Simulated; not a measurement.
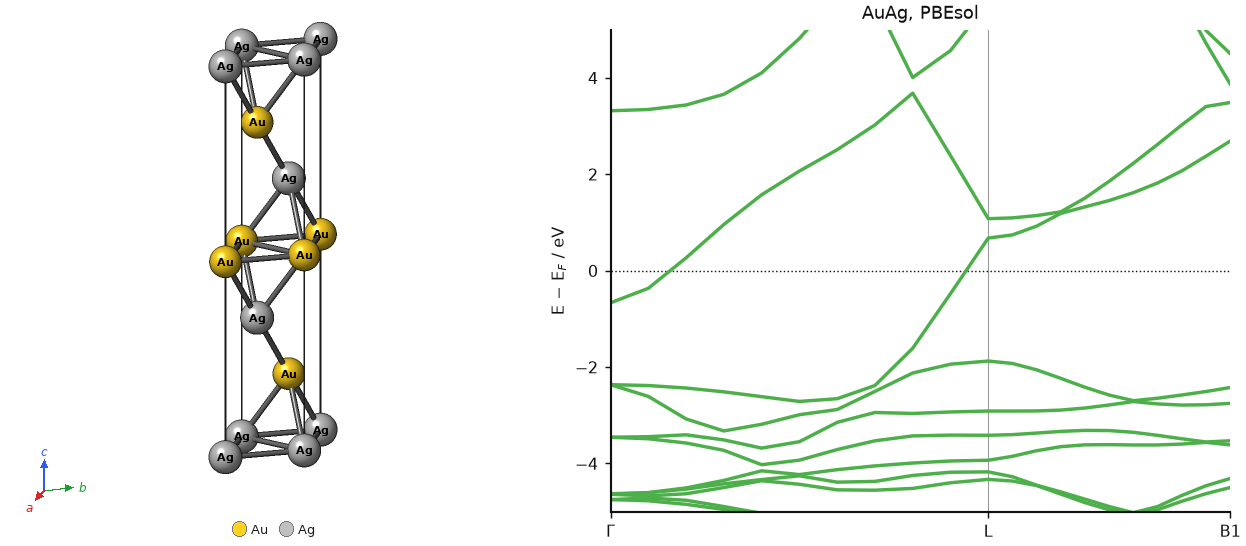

Band structure, beside the structure. Energies are counted from the Fermi level.

This input was run:

```yaml
crystal:
  lattice:
    - [1.4575878671, 0.8415387474, 4.7306410783]
    - [-1.4575878671, 0.8415387474, 4.7306410783]
    - [0.0, -1.6830774949, 4.7306410783]
  atoms:
    - { symbol: Au, position: [0.5, 0.5, 0.5] }
    - { symbol: Ag, position: [0.0, 0.0, 0.0] }
kpoints:
  mp_grid: { grid: [11, 11, 11] }
  band_path:
    path:
      - [0.0, 0.0, 0.0]
      - [0.5, 0.0, 0.0]
      - [0.5, 0.1877634857, -0.1877634857]
    npoints: 10
scf:
  occupations: { method: fermi_dirac, width: 0.05 }
hamiltonian:
  xc: pbesol
  pseudopotentials: { kind: all_electron, lapw: { basis_error: 0.001 } }
output:
  forces: true
  stress: true
  eigenvalues: true
```

System: AuAg, space group R-3m (No. 166), 2 atoms in the primitive cell.

Computed with an electronic-structure code: PBEsol, all-electron LAPW, no spin polarisation, no spin-orbit coupling, 11×11×11 k mesh, Fermi-Dirac smearing of 0.05 eV.

Metal, semiconductor or insulator?

Answer. A metal: 2 bands cross the Fermi level along this path.

Which levels at B1 lie nearest to the Fermi level?

Answer. At B1 the nearest levels lie 2.42 eV below and 2.69 eV above the Fermi level.

On which lines of the path do bands cross the Fermi level?

Answer. Bands cross the Fermi level on Γ–L, and not on L–B1.

Spin-orbit coupling is left out, which matters for Au. The cell is at −5 GPa in this functional. The cell comes from a database of computed structures, and whether it is the stable form of this composition wasn't checked. Bands are joined in order of energy, so crossings between the computed points show as kinks or gaps. In reduced coordinates of the cell that was run, L is (0.5, 0, 0) and B1 is (0.5, 0.188, −0.188).

Cost: the PBEsol band structure behind this (2 atoms in its input) took 60 s (wall time) on one thread of Arm Neoverse V2, with a peak memory of 0.67 GiB. Launch command: `dft run input.yaml --threads 1 --pin off --max-ram 3072MiB --backend cpu --events-out ev --progress --plain --runs-dir out`. The host was shared, so the time is rough. The program was a development build.
